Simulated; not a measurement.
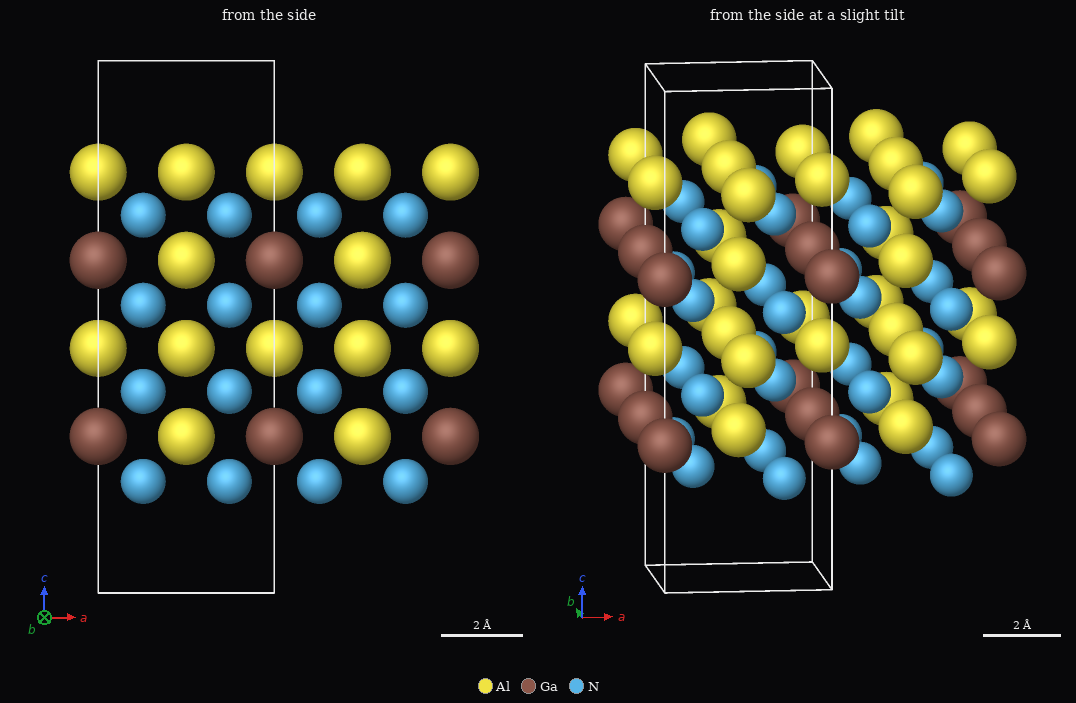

A spheres-only picture of a periodic slab, seen from the side and from the side at a slight tilt. The surface normal points up in side views; the box is the simulation cell. 2×2 cells are drawn in the plane, with atoms at the edges repeated.

The cell holds 6 Al, 2 Ga, 8 N.

> Which atoms terminate the two faces?

The top face ends in Al, the bottom face in N. The faces differ, so the slab can carry a dipole.

> Read the thickness off the scale bar.

About 8 Å from the lowest to the highest atom, with about 6 Å of vacuum to the next image.

> What layers make up the slab, from top to bottom?

Eight planes: Al / N / AlGa / N / Al / N / AlGa / N.

The structure comes from a structure listed in the Materials Project. The crystal was then opened or pressed together across a cut. It was the input of a calculation with the program.

At this level of theory the run's own cell isn't at rest (forces up to 2.1 eV/Å), so its distances can differ from those at equilibrium, the more so the softer the solid.

Cost: the r2SCAN single point behind this (16 atoms in its input) took 49 s on 2 threads of Arm Neoverse V2, with a peak memory of 1 GiB. The command was `dft run input.yaml --threads 2 --pin off --max-ram 5120MiB --backend cpu --events-out ev --progress --plain --runs-dir out`. The host was shared with other jobs. The program was a development build.
